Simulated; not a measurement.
## Al23ReN24: single-point calculation (part 1 of 2)

System: Al23ReN24 (defect cell, 48 atoms in the cell).
Method: DFT PBE, scalar-relativistic, plane waves, PAW, spin-polarised.

The structure derives from a Materials Project entry. Figures and captions count atoms from 1; the log counts them from 0 in places.

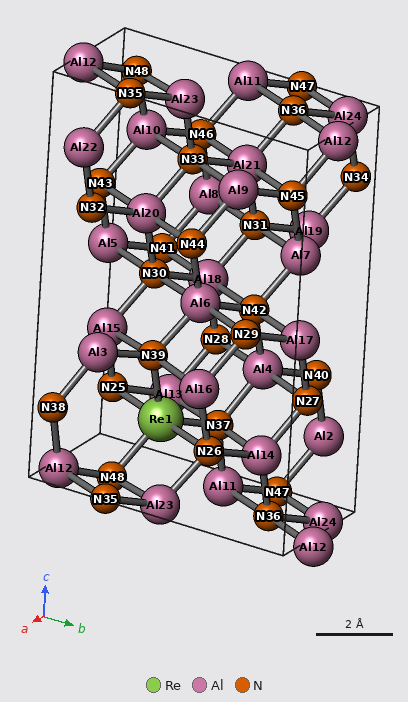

*The structure (ball-and-stick view of the cell of the calculation, seen slightly off an axis; atoms are numbered from 1 in the order of the input). An atom can appear more than once, as a periodic image.*

Near neighbours in the periodic cell (some may lie outside the picture): Re has 5 N at 2.02 to 2.20 Å; Al has 5 N at 1.89 to 2.10 Å; N has 4 Al at 1.90 to 2.10 Å and 1 Re at 2.02 to 2.20 Å; N has 5 Al at 1.89 to 2.10 Å.

Summary:

- outcome: converged
- electrons treated: 204
- free energy: −32500.4213 eV
- Fermi energy: 11.547 eV
- gap on the k-point mesh: 0.53 eV
- net moment of the cell: 0.00 μB
- integrated absolute moment: 1.21 μB
- largest force (length of the vector): 0.032 eV/Å
- hardware: 4 threads of Arm Neoverse V2, 24 GiB of memory available, shared host
- wall time: 5.6 min (CPU time 22 min)
- peak memory: 3.5 GiB

The program warns: no lower state was ruled out. Spin–orbit coupling is left out, which matters for Re.

Input file:
```yaml
crystal:
  lattice:
    - [-4.968174, 2.868376, 4.187563]
    - [4.968174, -2.868376, 4.187563]
    - [4.968174, 8.605129, -4.187563]
  atoms:
    - { symbol: Re, position: [0.5416442416, 0.3744695444, 0.1665862401], spin: 0.2 }
    - { symbol: Al, position: [0.0417271959, 0.8743463239, 0.166635778] }
    - { symbol: Al, position: [0.8785625092, 0.2053891205, 0.3347051114] }
    - { symbol: Al, position: [0.374401444, 0.7117509895, 0.3366585455] }
    - { symbol: Al, position: [0.2083838974, 0.0417251346, 0.5006475413] }
    - { symbol: Al, position: [0.7090959832, 0.5443615277, 0.5040510703] }
    - { symbol: Al, position: [0.5412777238, 0.874942651, 0.6668525433] }
    - { symbol: Al, position: [0.0410890727, 0.3747558192, 0.666466309] }
    - { symbol: Al, position: [0.8743766531, 0.7077031158, 0.8326719571] }
    - { symbol: Al, position: [0.3717136551, 0.2069797228, 0.829227613] }
    - { symbol: Al, position: [0.2042531105, 0.5415877893, -0.0033774857] }
    - { symbol: Al, position: [0.7106200301, 0.0373729646, -0.0014475648] }
    - { symbol: Al, position: [0.123636082, 0.2913618934, 0.166633399] }
    - { symbol: Al, position: [0.624597834, 0.7923473987, 0.1666233418] }
    - { symbol: Al, position: [0.4581279321, 0.124485201, 0.3343658621] }
    - { symbol: Al, position: [0.9593031728, 0.6256786271, 0.3343452941] }
    - { symbol: Al, position: [0.7918149735, 0.958164063, 0.5006058408] }
    - { symbol: Al, position: [0.2917947462, 0.4582110385, 0.5005704058] }
    - { symbol: Al, position: [0.1249587707, 0.7911192216, 0.6666716408] }
    - { symbol: Al, position: [0.6249374181, 0.2911758207, 0.6666577324] }
    - { symbol: Al, position: [0.457808044, 0.6241931908, 0.8327097619] }
    - { symbol: Al, position: [0.9579172544, 0.124176959, 0.8327180487] }
    - { symbol: Al, position: [0.7917055493, 0.4579897938, -0.0010876859] }
    - { symbol: Al, position: [0.2904798671, 0.9567324288, -0.0010631901] }
    - { symbol: "N", position: [0.2797346608, 0.1122962427, 0.1666614758] }
    - { symbol: "N", position: [0.8038614608, 0.6364756493, 0.166635502] }
    - { symbol: "N", position: [0.6258850936, 0.9579197033, 0.3343216524] }
    - { symbol: "N", position: [0.1257597334, 0.4578864254, 0.3343167581] }
    - { symbol: "N", position: [0.9573834576, 0.7917212606, 0.5009993641] }
    - { symbol: "N", position: [0.4586538496, 0.2930932012, 0.500989064] }
    - { symbol: "N", position: [0.2911505722, 0.6249354802, 0.6666171085] }
    - { symbol: "N", position: [0.7911821958, 0.1249732422, 0.6666640249] }
    - { symbol: "N", position: [0.623041061, 0.4574487855, 0.8322906079] }
    - { symbol: "N", position: [0.1244876419, 0.9587678039, 0.8323384431] }
    - { symbol: "N", position: [0.9582159879, 0.290195278, -0.0010481995] }
    - { symbol: "N", position: [0.4582845032, 0.7903464859, -0.0010066306] }
    - { symbol: "N", position: [0.3656471255, 0.5504056446, 0.1666548958], spin: 0.2 }
    - { symbol: "N", position: [0.8731329963, 0.0429637595, 0.1666545644] }
    - { symbol: "N", position: [0.7169223772, 0.3749234036, 0.3425448947], spin: 0.2 }
    - { symbol: "N", position: [0.2093272233, 0.876075771, 0.3359700531] }
    - { symbol: "N", position: [0.0427844952, 0.2077996651, 0.5012318114] }
    - { symbol: "N", position: [0.5417938499, 0.7085916319, 0.500897994] }
    - { symbol: "N", position: [0.3747881498, 0.0404233493, 0.6656225022] }
    - { symbol: "N", position: [0.8756947665, 0.5413585618, 0.667657733] }
    - { symbol: "N", position: [0.7082972932, 0.8732543133, 0.8320260258] }
    - { symbol: "N", position: [0.2075902304, 0.3743577774, 0.8323848637] }
    - { symbol: "N", position: [0.0400423084, 0.706742493, -0.0026584803] }
    - { symbol: "N", position: [0.5413112991, 0.1992219345, -0.0092728314], spin: 0.2 }
magnetization:
  spin_polarized: true
basis:
  ecutwfc: 420
  fft_grid_basis: typed
kpoints:
  mp_grid: { grid: [2, 2, 2] }
hamiltonian:
  xc: pbe
  pseudopotentials: { kind: paw }
scf:
  occupations: { method: gaussian, width: 0.05 }
output:
  forces: true
  stress: false
  eigenvalues: true
  bader: true
  write_density: true
  volumetric_format: npy
  populations: true
```

Run as:
```bash
dft run input.yaml --threads 4 --pin off --max-ram 10240MiB --backend cpu --events-out ev --progress --plain --runs-dir out
```

The program's output:
```
Engine: dft, aarch64-unknown-linux-gnu
Pseudopotentials: kind: paw
Pseudopotential: Re, paw, valence charge 15, recommended cutoff 420 eV (normal), Re.paw
Pseudopotential: Al, paw, valence charge 3, recommended cutoff 420 eV (normal), Al.paw
Pseudopotential: N, paw, valence charge 5, recommended cutoff 420 eV (normal), N.paw
Functional definition: PBE
  parameter kappa = 0.804
  parameter beta = 0.06672455060314922
  exchange = pbe_x(kappa = kappa, mu = beta*pi^2/3)
  correlation = pbe_c(beta = beta)
Crystal: 48 atoms, lattice volume = 477.402 Å³
Basis set: ecut = 420 eV, 9295 PW (Γ), exchange–correlation on 96×96×150 points (8 copies of the dense FFT grid, shifted against one another)
Bands: 151, of which v1, the nominal top of the filled ones, is band 102 counted from 1 (101 counted from 0)
Symmetry: 1 space group operations
Space group: P1 (ITA 1), of the structure as read, at distance tolerance 7.8e-5 Å
Magnetic group: BNS 1.1 (UNI 1), of the structure as read, at distance tolerance 7.8e-5 Å
k-points: 8
Non-local potential: Re, projectors of the file, l = 0: 3, l = 1: 2, l = 2: 2, l = 3: 1
Non-local potential: Al, projectors of the file, l = 0: 2, l = 1: 2, l = 2: 1
Non-local potential: N, projectors of the file, l = 0: 2, l = 1: 2, l = 2: 1
PAW form: soft (Blöchl's): semilocal exchange-correlation on the pseudo side does not see the compensation charge
PAW one-centre angular grid: Re, 590 points (default); XC on 64 Gauss nodes
PAW one-centre angular grid: Al, 110 points (default); XC on 64 Gauss nodes
PAW one-centre angular grid: N, 110 points (default); XC on 64 Gauss nodes
Initial density: superposition of atomic densities (chi_scale 0.1, normalization cell, long waves kept (reshape's long-wave potential 0.27 eV rms))
Starting moments: Σ|m| = 0.8 μB on 4 of 48 sites
Initial wavefunctions: pseudopotential atomic-orbital guess
Functional: x = pbe(κ = 0.804, μ = 0.2195149727645171), c = pbe(β = 0.06672455060314922)
SCF iter   1: F=—  HF=-32512.612938 eV  |F-HF|=—  |Δ(HF+E_count)|=         —  Δρ=6.60e-2 (↑6.51e-2 ↓6.60e-2)  dr2=1.01e2  dr2_m=7.03e-2  M=0.000 μB ∫|m|=0.060 μB  β_m=0.30  ethr=3.10e-3  ⟨swp⟩=5.9  Hψ=10099  notcnv=0  defer=291
Mixer restart at iter 1: flushing history
preconditioner: auto → Resta (q_TF=auto, 2.368 Å⁻¹)  ε∞=3.8  [insulator: Δε(μ)=0.547 eV  Ē_g=14.180 eV  σ=0.050 eV  W_gap=1.00  n_scr=104 (ndim 8)  ℏωp=23.8 eV  f_vac=0.000  D(μ)=0.00/eV (n_scr^D=0)  ε∞_Penn≈3.8]
spin=Collinear: Resta preconditioning applied to the charge; magnetization (m = ρ↑ − ρ↓) channel mixes plain (no charge-response kernel on spin).
SCF iter   2: F=—  HF=-32497.432464 eV  |F-HF|=—  |Δ(HF+E_count)|=    1.52e1  Δρ=3.36e-2 (↑3.24e-2 ↓3.36e-2)  dr2=2.66e1  dr2_m=3.51e-2  M=0.000 μB ∫|m|=0.049 μB  β_m=0.44  ethr=3.10e-3  ⟨swp⟩=2.6  Hψ=4386  notcnv=0  defer=715
SCF iter   3: F=—  HF=-32499.167894 eV  |F-HF|=—  |Δ(HF+E_count)|=    1.74e0  Δρ=1.42e-2 (↑1.37e-2 ↓1.42e-2)  dr2=2.79e0  dr2_m=5.22e-3  M=0.000 μB ∫|m|=0.025 μB  β_m=0.69  ethr=3.10e-3  ⟨swp⟩=3.0  Hψ=4071  notcnv=0  defer=715
SCF iter   4: F=—  HF=-32500.363971 eV  |F-HF|=—  |Δ(HF+E_count)|=    1.20e0  Δρ=2.55e-3 (↑2.55e-3 ↓2.51e-3)  dr2=1.02e-1  dr2_m=5.45e-6  M=-0.000 μB ∫|m|=0.003 μB  β_m=0.79  ethr=1.37e-3  ⟨swp⟩=3.2  Hψ=3860  notcnv=0  defer=639
SCF iter   5: F=—  HF=-32500.380972 eV  |F-HF|=—  |Δ(HF+E_count)|=   1.70e-2  Δρ=1.18e-3 (↑1.18e-3 ↓1.18e-3)  dr2=2.58e-2  dr2_m=3.15e-6  M=-0.000 μB ∫|m|=0.001 μB  β_m=0.73  ethr=5.02e-5  ⟨swp⟩=2.0  Hψ=3653  notcnv=0  defer=639
SCF iter   6: F=—  HF=-32500.385342 eV  |F-HF|=—  |Δ(HF+E_count)|=   4.37e-3  Δρ=3.87e-4 (↑3.84e-4 ↓3.87e-4)  dr2=2.50e-3  dr2_m=7.39e-7  M=-0.000 μB ∫|m|=0.001 μB  β_m=0.77  ethr=1.26e-5  ⟨swp⟩=2.0  Hψ=3699  notcnv=0  defer=639
SCF iter   7: F=—  HF=-32500.387433 eV  |F-HF|=—  |Δ(HF+E_count)|=   2.09e-3  Δρ=1.01e-4 (↑1.01e-4 ↓1.01e-4)  dr2=2.14e-4  dr2_m=2.40e-8  M=-0.000 μB ∫|m|=0.001 μB  β_m=0.88  ethr=1.23e-6  ⟨swp⟩=2.0  Hψ=3556  notcnv=0  defer=639
SCF iter   8: F=—  HF=-32500.387599 eV  |F-HF|=—  |Δ(HF+E_count)|=   1.66e-4  Δρ=5.48e-5 (↑5.47e-5 ↓5.48e-5)  dr2=5.93e-5  dr2_m=3.23e-8  M=-0.000 μB ∫|m|=0.001 μB  β_m=0.74  ethr=1.05e-7  ⟨swp⟩=2.0  Hψ=3804  notcnv=0  defer=639
SCF iter   9: F=—  HF=-32500.387261 eV  |F-HF|=—  |Δ(HF+E_count)|=   3.37e-4  Δρ=1.13e-5 (↑1.13e-5 ↓1.12e-5)  dr2=1.90e-6  dr2_m=5.53e-8  M=-0.000 μB ∫|m|=0.002 μB  β_m=0.85  ethr=2.91e-8  ⟨swp⟩=2.1  Hψ=3724  notcnv=0  defer=639
SCF iter  10: F=—  HF=-32500.387263 eV  |F-HF|=—  |Δ(HF+E_count)|=   1.78e-6  Δρ=7.28e-6 (↑7.13e-6 ↓7.28e-6)  dr2=2.55e-7  dr2_m=1.66e-7  M=0.000 μB ∫|m|=0.003 μB  β_m=0.89  ethr=9.29e-10  ⟨swp⟩=2.0  Hψ=4032  notcnv=0  defer=639
SCF iter  11: F=—  HF=-32500.387264 eV  |F-HF|=—  |Δ(HF+E_count)|=   4.61e-7  Δρ=9.85e-6 (↑9.85e-6 ↓9.68e-6)  dr2=8.84e-8  dr2_m=3.96e-7  M=0.000 μB ∫|m|=0.004 μB  β_m=0.95  ethr=1.25e-10  ⟨swp⟩=2.0  Hψ=4048  notcnv=0  defer=639
SCF iter  12: F=—  HF=-32500.387264 eV  |F-HF|=—  |Δ(HF+E_count)|=   8.44e-7  Δρ=1.42e-5 (↑1.41e-5 ↓1.42e-5)  dr2=6.73e-9  dr2_m=8.72e-7  M=0.000 μB ∫|m|=0.006 μB  β_m=0.97  ethr=4.33e-11  ⟨swp⟩=3.0  Hψ=4079  notcnv=0  defer=639
SCF iter  13: F=-32500.387268 eV  HF=-32500.387267 eV  |F-HF|=1.08e-6  |Δ(HF+E_count)|=   2.42e-6  Δρ=2.29e-5 (↑2.29e-5 ↓2.27e-5)  dr2=2.13e-7  dr2_m=2.22e-6  M=0.000 μB ∫|m|=0.010 μB  β_m=0.97  ethr=3.30e-12  ⟨swp⟩=4.0  Hψ=5712  notcnv=0  defer=639
SCF iter  14: F=-32500.387278 eV  HF=-32500.387274 eV  |F-HF|=3.30e-6  |Δ(HF+E_count)|=   7.36e-6  Δρ=3.79e-5 (↑3.78e-5 ↓3.79e-5)  dr2=3.76e-8  dr2_m=6.26e-6  M=0.000 μB ∫|m|=0.017 μB  β_m=0.99  ethr=3.30e-12  ⟨swp⟩=4.0  Hψ=5920  notcnv=0  defer=639
SCF iter  15: F=-32500.387309 eV  HF=-32500.387299 eV  |F-HF|=1.05e-5  |Δ(HF+E_count)|=   2.46e-5  Δρ=6.74e-5 (↑6.74e-5 ↓6.72e-5)  dr2=1.66e-8  dr2_m=1.98e-5  M=0.000 μB ∫|m|=0.031 μB  β_m=0.99  ethr=3.30e-12  ⟨swp⟩=4.0  Hψ=6820  notcnv=0  defer=639
SCF iter  16: F=-32500.387421 eV  HF=-32500.387385 eV  |F-HF|=3.57e-5  |Δ(HF+E_count)|=   8.62e-5  Δρ=1.24e-4 (↑1.24e-4 ↓1.24e-4)  dr2=1.15e-7  dr2_m=6.72e-5  M=0.000 μB ∫|m|=0.057 μB  β_m=0.96  ethr=3.30e-12  ⟨swp⟩=5.0  Hψ=7308  notcnv=0  defer=639
SCF iter  17: F=-32500.387816 eV  HF=-32500.387691 eV  |F-HF|=1.25e-4  |Δ(HF+E_count)|=   3.06e-4  Δρ=2.31e-4 (↑2.31e-4 ↓2.31e-4)  dr2=2.34e-6  dr2_m=2.32e-4  M=0.000 μB ∫|m|=0.107 μB  β_m=0.98  ethr=3.30e-12  ⟨swp⟩=5.0  Hψ=8210  notcnv=0  defer=639
SCF iter  18: F=-32500.389191 eV  HF=-32500.388763 eV  |F-HF|=4.28e-4  |Δ(HF+E_count)|=   1.07e-3  Δρ=4.25e-4 (↑4.25e-4 ↓4.25e-4)  dr2=2.79e-5  dr2_m=7.80e-4  M=0.000 μB ∫|m|=0.200 μB  β_m=0.64  ethr=3.30e-12  ⟨swp⟩=6.0  Hψ=8490  notcnv=0  defer=639
SCF iter  19: F=-32500.393164 eV  HF=-32500.391911 eV  |F-HF|=1.25e-3  |Δ(HF+E_count)|=   3.15e-3  Δρ=7.14e-4 (↑7.14e-4 ↓7.14e-4)  dr2=3.18e-4  dr2_m=2.12e-3  M=0.000 μB ∫|m|=0.358 μB  β_m=0.82  ethr=3.30e-12  ⟨swp⟩=6.1  Hψ=8980  notcnv=0  defer=639
SCF iter  20: F=-32500.400899 eV  HF=-32500.398273 eV  |F-HF|=2.63e-3  |Δ(HF+E_count)|=   6.36e-3  Δρ=9.96e-4 (↑9.96e-4 ↓9.96e-4)  dr2=2.08e-3  dr2_m=3.62e-3  M=0.000 μB ∫|m|=0.573 μB  β_m=0.70  ethr=3.30e-12  ⟨swp⟩=6.0  Hψ=10024  notcnv=0  defer=639
SCF iter  21: F=-32500.410320 eV  HF=-32500.406432 eV  |F-HF|=3.89e-3  |Δ(HF+E_count)|=   8.16e-3  Δρ=1.15e-3 (↑1.15e-3 ↓1.15e-3)  dr2=8.48e-3  dr2_m=2.88e-3  M=0.000 μB ∫|m|=0.826 μB  β_m=0.50  ethr=3.30e-12  ⟨swp⟩=7.0  Hψ=10658  notcnv=0  defer=639
SCF iter  22: F=-32500.414150 eV  HF=-32500.409533 eV  |F-HF|=4.62e-3  |Δ(HF+E_count)|=   3.10e-3  Δρ=1.35e-3 (↑1.35e-3 ↓1.35e-3)  dr2=2.06e-2  dr2_m=9.00e-4  M=0.000 μB ∫|m|=1.042 μB  β_m=0.30  ethr=3.30e-12  ⟨swp⟩=7.0  Hψ=10662  notcnv=0  defer=639
SCF iter  23: F=-32500.414296 eV  HF=-32500.408946 eV  |F-HF|=5.35e-3  |Δ(HF+E_count)|=   5.88e-4  Δρ=1.38e-3 (↑1.38e-3 ↓1.38e-3)  dr2=2.14e-2  dr2_m=8.25e-4  M=0.000 μB ∫|m|=1.057 μB  β_m=0.24  ethr=3.30e-12  ⟨swp⟩=5.0  Hψ=8176  notcnv=0  defer=639
SCF iter  24: F=-32500.415099 eV  HF=-32500.409911 eV  |F-HF|=5.19e-3  |Δ(HF+E_count)|=   9.65e-4  Δρ=1.38e-3 (↑1.38e-3 ↓1.38e-3)  dr2=2.09e-2  dr2_m=8.55e-4  M=0.000 μB ∫|m|=1.093 μB  β_m=0.09  ethr=3.30e-12  ⟨swp⟩=6.0  Hψ=8594  notcnv=0  defer=639
SCF iter  25: F=-32500.415705 eV  HF=-32500.410419 eV  |F-HF|=5.29e-3  |Δ(HF+E_count)|=   5.08e-4  Δρ=1.18e-3 (↑1.18e-3 ↓1.18e-3)  dr2=1.35e-2  dr2_m=9.56e-4  M=0.000 μB ∫|m|=1.012 μB  β_m=0.35  ethr=3.30e-12  ⟨swp⟩=6.0  Hψ=9694  notcnv=0  defer=639
SCF iter  26: F=-32500.415585 eV  HF=-32500.411399 eV  |F-HF|=4.19e-3  |Δ(HF+E_count)|=   9.80e-4  Δρ=1.22e-3 (↑1.22e-3 ↓1.22e-3)  dr2=1.54e-2  dr2_m=1.02e-3  M=0.000 μB ∫|m|=1.036 μB  β_m=0.35  ethr=3.30e-12  ⟨swp⟩=5.6  Hψ=8358  notcnv=0  defer=639  recentre
SCF iter  27: F=-32500.420381 eV  HF=-32500.419609 eV  |F-HF|=7.71e-4  |Δ(HF+E_count)|=   8.21e-3  Δρ=5.24e-4 (↑5.24e-4 ↓5.20e-4)  dr2=9.69e-4  dr2_m=7.76e-4  M=0.000 μB ∫|m|=1.119 μB  β_m=0.61  ethr=3.30e-12  ⟨swp⟩=7.0  Hψ=10664  notcnv=0  defer=643
SCF iter  28: F=-32500.421046 eV  HF=-32500.420762 eV  |F-HF|=2.85e-4  |Δ(HF+E_count)|=   1.15e-3  Δρ=2.76e-4 (↑2.76e-4 ↓2.73e-4)  dr2=1.39e-4  dr2_m=2.70e-4  M=0.000 μB ∫|m|=1.141 μB  β_m=0.80  ethr=3.30e-12  ⟨swp⟩=6.1  Hψ=9203  notcnv=0  defer=645
SCF iter  29: F=-32500.421264 eV  HF=-32500.421238 eV  |F-HF|=2.67e-5  |Δ(HF+E_count)|=   4.76e-4  Δρ=9.74e-5 (↑9.51e-5 ↓9.74e-5)  dr2=3.86e-5  dr2_m=2.73e-5  M=0.000 μB ∫|m|=1.149 μB  β_m=0.90  ethr=3.30e-12  ⟨swp⟩=6.6  Hψ=8586  notcnv=0  defer=645
SCF iter  30: F=-32500.421314 eV  HF=-32500.421319 eV  |F-HF|=5.74e-6  |Δ(HF+E_count)|=   8.19e-5  Δρ=3.59e-5 (↑3.59e-5 ↓3.32e-5)  dr2=1.44e-5  dr2_m=1.28e-6  M=0.000 μB ∫|m|=1.162 μB  β_m=0.87  ethr=3.30e-12  ⟨swp⟩=5.9  Hψ=8345  notcnv=0  defer=645
SCF iter  31: F=-32500.421322 eV  HF=-32500.421323 eV  |F-HF|=1.58e-6  |Δ(HF+E_count)|=   3.76e-6  Δρ=1.34e-5 (↑1.34e-5 ↓1.19e-5)  dr2=2.52e-6  dr2_m=1.09e-7  M=0.000 μB ∫|m|=1.166 μB  ethr=3.30e-12  ⟨swp⟩=14.9  Hψ=20440  notcnv=0
Mixer restart at iter 31: flushing history
iteration 31: the SCF's residuals had fallen too slowly under its mixing. It goes on by minimising its free energy, and can end on another state than longer mixing would; under `scf.algorithm: density_mixing` no SCF does so, but by `scf.convergence.dm_fallback`
SCF iter  32: F=—  HF=-32500.421324 eV  |F-HF|=—  |Δ(HF+E_count)|=   3.14e-7  Δρ=9.78e-6 (↑9.78e-6 ↓9.61e-6)  dr2=1.69e-6  dr2_m=1.69e-8  M=0.000 μB ∫|m|=1.166 μB  ethr=3.30e-12  ⟨swp⟩=2.0  Hψ=13590  notcnv=0
SCF iter  33: F=—  HF=-32500.421323 eV  |F-HF|=—  |Δ(HF+E_count)|=   3.93e-7  Δρ=1.98e-6 (↑1.50e-6 ↓1.98e-6)  dr2=9.21e-8  dr2_m=6.20e-9  M=0.000 μB ∫|m|=1.166 μB  ethr=3.30e-12  ⟨swp⟩=1.2  Hψ=7775  notcnv=0
SCF iter  34: F=-32500.421323 eV  HF=-32500.421323 eV  |F-HF|=6.73e-9  |Δ(HF+E_count)|=   9.25e-9  Δρ=5.12e-7 (↑4.93e-7 ↓5.12e-7)  dr2=7.54e-9  dr2_m=1.76e-10  M=0.000 μB ∫|m|=1.165 μB  ethr=3.30e-12  ⟨swp⟩=1.0  Hψ=6553  notcnv=0
SCF iter  35: F=-32500.421323 eV  HF=-32500.421323 eV  |F-HF|=6.75e-9  |Δ(HF+E_count)|=  3.64e-12  Δρ=5.12e-7 (↑4.93e-7 ↓5.12e-7)  dr2=7.54e-9  dr2_m=1.76e-10  M=0.000 μB ∫|m|=1.165 μB  ethr=3.30e-12  ⟨swp⟩=1.0  Hψ=6553  notcnv=0
SCF 1 converged in 35 iterations: F = -32500.421323 eV  dr2 = 7.54e-9
  greatest PAW one-centre occupation: 1.000 electrons in one spin orbital (limit 2), on the Re atom at site 0 (counted from 0), in its partial waves of l = 0
```

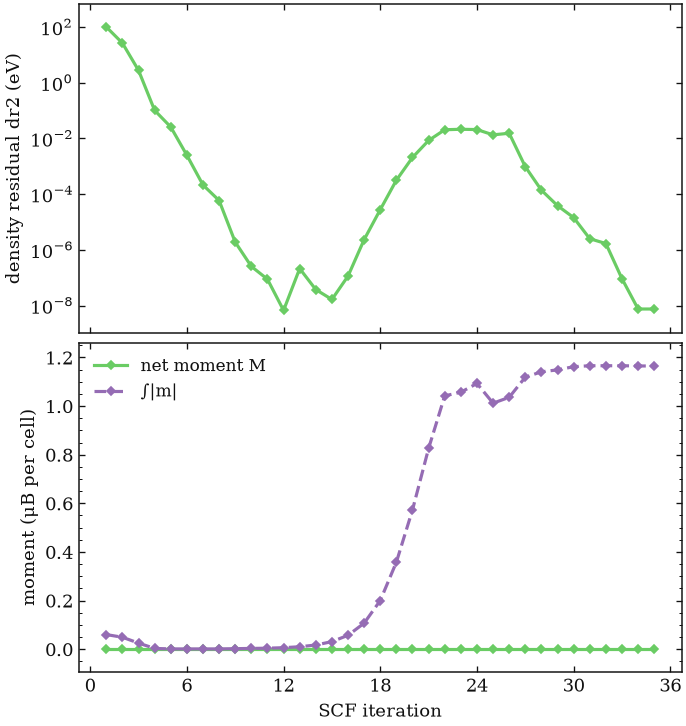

*Convergence of the self-consistent field: density residual dr2 and magnetic moment against the SCF iteration.*

The residual falls unevenly and jumps up by a factor of two or more 8 times on the way down. The net moment stays at 0.0 μB per cell.

```
at 13 of the mixer's solves, the last at iteration 25, it left a direction of its history that read negative out of its fit and stepped the other way along it
WARN: the net moment that the starting moments add up to was not kept: the SCF closed with a net magnetisation of 0.0e0 μB in size, at most 0.1 of the 0.8 μB that the starting moments add up to as vectors. Its absolute magnetisation is 1.2e0 μB, where they sum to 0.8 μB in size (4 sites): that figure counts also what cancels out within the cell. The system's net moment may be that small; this SCF shows only that its start led to no larger one. To try another start: change the starting moments (crystal.atoms[].spin, magnetization.per_species, magnetization.initial_magnetization, or on a non-collinear deck that types none of these the spinor_matrix: blocks that start its atoms; where the total moment is fixed, keep their sum and leave initial_magnetization as it is; typed ones take the place of any that the run laid by itself, positive ones on a crystal's lanthanoids without a Hubbard term where scf.initial_density.shell_occupations: [] is typed); see also scf.mixing.spin_hold.
SCF converged after 35 iterations
Magnetization: 0.0000 μB (102.0000 up, 102.0000 down)
Absolute magnetization: 1.2063 μB (∫|ρ↑−ρ↓|, with the PAW one-centre terms)
Spin contamination: 0.5795 ħ² per cell (⟨S²⟩ above its minimum at these occupations)
```
